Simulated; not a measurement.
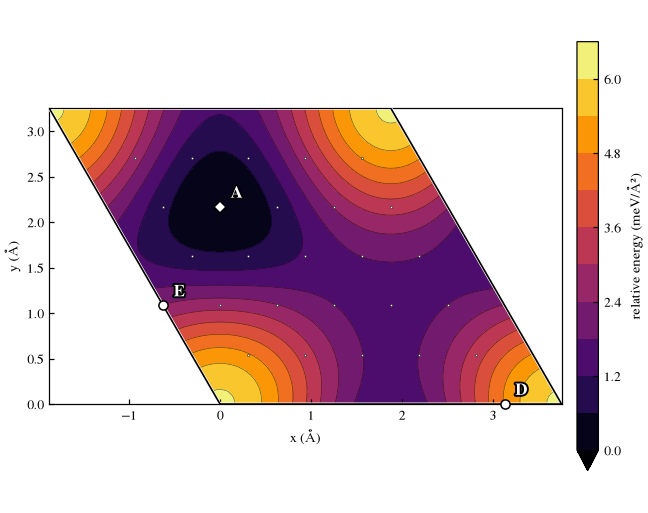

A bilayer of two ZrSe₂ sheets (1T type) (6 atoms in the cell). 
- The upper layer of a bilayer is slid over the lower one; relaxed at each slide: nothing; the origin of the map has Se4 above Se3; the distance between the facing planes is held at 3.31 Å.
- Places are given modulo a cell vector. The map is drawn in real space over the plane of the slide.
- The grid has 6 × 6 points; 10 points were computed and 26 follow by symmetry.
- Energies are in meV/Å², from the lowest grid point.
- At a held distance the lowest stacking need not be the one that binds best once the distance relaxes.
- These are results of DFT PBE+D3(BJ), scalar-relativistic, plane waves, PAW, not measurements. Settings: cutoff 420 eV, k-mesh 9×9×1, gaussian smearing 0.05 eV, no spin polarisation.

The picture shows filled contours, dots at the grid points, the outline of one cell of the plane, lettered points. Between grid points the surface is interpolated.

> Rank the lettered points by energy, lowest first.

A (0.00 meV/Å²), E (2.44 meV/Å²), D (4.85 meV/Å²).

> What kind of point is each of A, E: minimum, saddle, maximum or slope?

A: minimum; E: on a slope. (In these two coordinates alone; a stationary point may lie a little off the grid point.)

PAW datasets: the set soft_1.

The run behind this (6 atoms in its input) took 2.5 min (wall time) on 2 threads of Intel Xeon 6975P-C (Granite Rapids). The command was `dft run input.yaml --threads 2 --pin off --max-ram 6144MiB --backend cpu --events-out ev --progress --plain --runs-dir out`. The host was shared, and the program was a development build.
